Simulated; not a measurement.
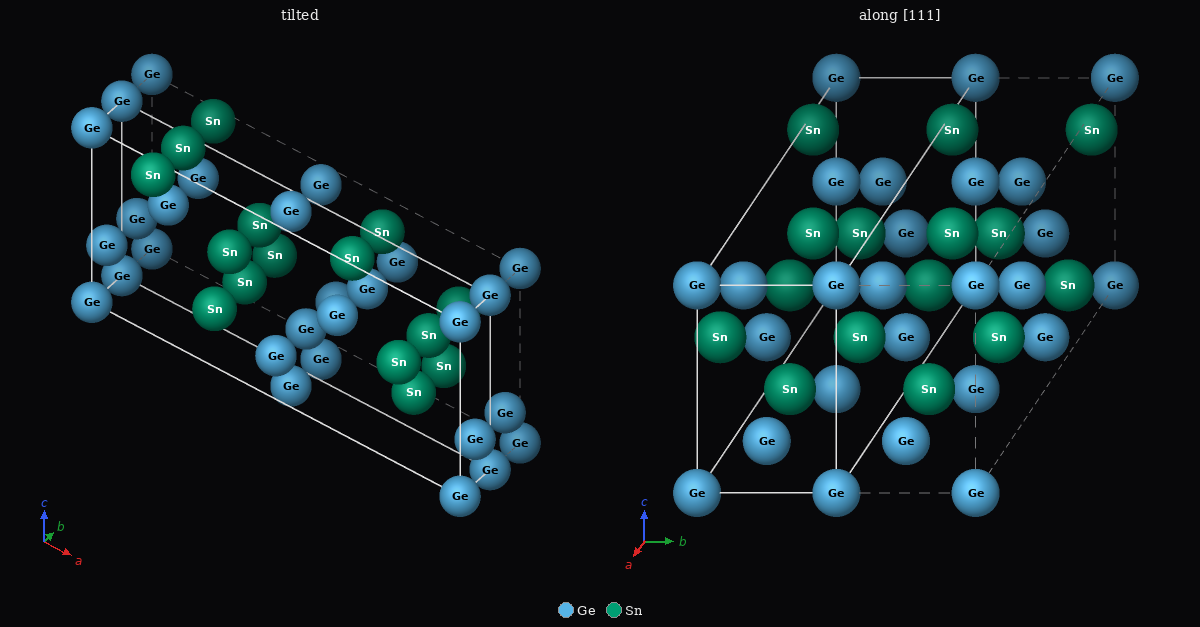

We look at a spheres-only model of the crystal slightly off an axis and along [111]. One conventional unit cell is drawn solid; the view covers 1×2×1 cells. Cell: a = 14.356 Å, b = 4.328 Å, c = 6.121 Å, α = 90.00°, β = 115.24°, γ = 90.00°.

What is this?

The structure is one of SnGe. Space group Cm (No. 8), lattice base-centred monoclinic. Atoms per cell: 12 (6 Sn, 6 Ge). Sn takes three kinds of site: 2a with three Sn and one Ge in a tetrahedral arrangement (about 2.7 Å to Sn, 2.7 Å to Ge); 2a with three Ge and one Sn in a tetrahedral arrangement (about 2.7 Å to Ge, 2.7 Å to Sn); 2a with two Ge and two Sn in a tetrahedral arrangement (about 2.7 Å to Ge, 2.7 Å to Sn). Ge takes three kinds of site: 2a with two Sn and two Ge in a tetrahedral arrangement (about 2.7 Å to Sn, 2.7 Å to Ge); 2a with three Sn and one Ge in a tetrahedral arrangement (about 2.7 Å to Sn, 2.7 Å to Ge); 2a with three Ge and one Sn in a tetrahedral arrangement (about 2.7 Å to Ge, 2.7 Å to Sn).

Origin of the cell: a structure listed in the Materials Project, with elements exchanged, so it need not be a known form of the compound. Earlier steps of the study, as a rule a relaxation of our own, may have changed the cell and positions, so they can lie some per cent off the listed ones. It was set up as input for a calculation with the program.

Time and hardware: the r2SCAN cell relaxation behind this (6 atoms in its input) was stopped at its time limit after 12 min of wall time on one thread of AMD EPYC 9R45 (Zen 5), with a peak memory of 2.4 GiB. Launch command: `dft run input.yaml --threads 1 --pin off --max-ram 2560MiB --backend cpu --events-out ev --progress --plain --runs-dir out`. The host was shared with other jobs. The program was a development build.
